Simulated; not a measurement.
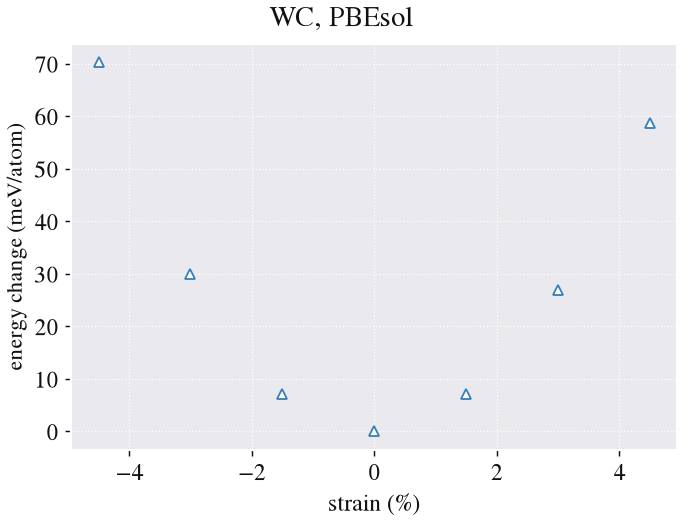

Plotted: energy change against strain for WC, space group P-6m2 (No. 187).

The given structure:
```
CELL_PARAMETERS angstrom
2.89848 0.00000 0.00000
-1.44924 2.51016 0.00000
0.00000 0.00000 2.82776
ATOMIC_POSITIONS crystal
W 0.00000 0.00000 0.00000
C 0.66667 0.33333 0.50000
```

How it was computed, with an electronic-structure code: energy, stress and cell of a relaxed crystal along a series of strains, atoms and what the cell freedom names relaxed within the symmetry; stress is positive in compression; plane waves with PAW datasets, Γ-centred k mesh; energies extrapolated to zero smearing. Level: PBEsol, no spin polarisation.

```
       setting                              value
   wave cutoff                             420 eV
        k mesh                           24×24×18
   occupations                           Gaussian
smearing width                             0.1 eV
   strain kind  stretch along c with a and b held
  cell freedom        cell held, only c stretched
```

From this curve and the settings, what does the calculation give for the c/a, stress xx and stress zz at the same points?

The c/a rises from 0.9317 at strain −4.5 % to 1.0195 at 4.5 %. The stress xx falls from 9.97 GPa at strain −4.5 % to −7.06 GPa at 4.5 %, and changes sign near 0.0 %. The stress zz falls from 51.35 GPa at strain −4.5 % to −38.67 GPa at 4.5 %, and changes sign near 0.0 %.

```tsv
strain (%)	c/a	stress xx (GPa)	stress zz (GPa)
-4.5	0.9317	9.97	51.35
-3.0	0.9463	6.33	32.48
-1.5	0.9610	3.08	15.26
0.0	0.9756	0.08	-0.19
1.5	0.9902	-2.59	-14.25
3.0	1.0049	-4.96	-27.06
4.5	1.0195	-7.06	-38.67
```

Keep in mind: given cell holds a small stress on this mesh.

Timing: 7 timed runs behind this (PBEsol single point; inputs of 2 atoms) needed 12 to 14 s of wall time each (median 12 s), on one thread of Arm Neoverse V1 or Arm Neoverse V2. Launch command: `dft run input.yaml --threads 1 --pin off --max-ram 2560MiB --backend cpu --events-out ev --progress --plain --runs-dir out`. The hosts were shared with other jobs. The program was a development build.
